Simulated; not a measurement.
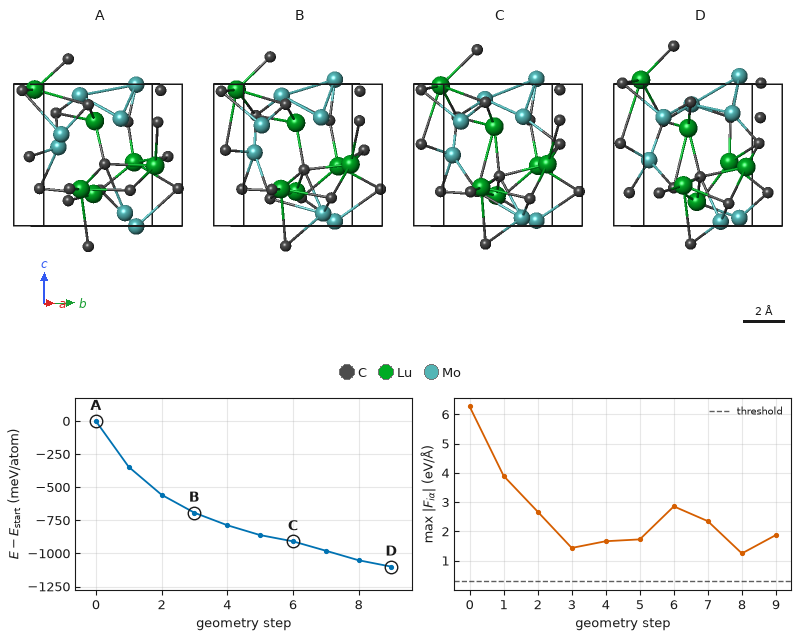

Frames of a relaxation of an amorphous cell of composition Lu₂Mo₂C₃ (coarse preliminary run), marked on the history of the run. Style: ball-and-stick. Shown: the cell of the calculation, from a free direction.

All numbers below come from DFT PBE, scalar-relativistic, plane waves, PAW. (plane-wave cutoff 420 eV; k-point mesh 1 × 1 × 1; occupations gaussian; smearing width 0.1 eV; no spin polarisation; atoms relaxed in a fixed cell; force threshold 0.3 eV/Å; at most 10 steps)

What happens along the run?

Answer. The relaxation stopped without meeting its thresholds, so the last structure isn't shown to be converged. It used up its limit of 10 steps. The largest moves, 0.94 Å, are those of Lu and Mo atoms. Largest moves by element: Mo 0.94 Å, Lu 0.93 Å, C 0.91 Å. The lattice vectors keep their values. Among the contacts that change: Lu–Mo 4.599 → 3.193 Å, C–C 2.705 → 1.415 Å, Lu–Mo 2.830 → 4.102 Å, C–Lu 4.148 → 3.042 Å. New bonds form: C–C (2.71 → 1.41 Å), C–Lu (3.02 → 2.39 Å), C–Lu (3.05 → 2.32 Å), C–Lu (3.41 → 2.35 Å). Among the angles between lasting bonds that change: Lu–C–Lu 137.7° → 82.9°, C–Mo–Mo 70.9° → 110.2°, C–Mo–Mo 111.2° → 150.1°. The energy falls by 1100 meV per atom in 9 geometry steps. The largest force component goes from 6.3 to 1.9 eV/Å. The run took 25 s on 8 threads of Arm Neoverse N1, with other jobs on the host, peak memory 0.55 GiB. From step 0 to 3: a Mo atom moves most (0.54 Å), energy −692 meV per atom. From step 3 to 6: a C atom moves most (0.57 Å), energy −216 meV per atom. From step 6 to 9: a C atom moves most (0.57 Å), energy −191 meV per atom.

Limits of the set-up: the periodic images lie only 7.0 Å apart, so the values are limited by the cell's size.
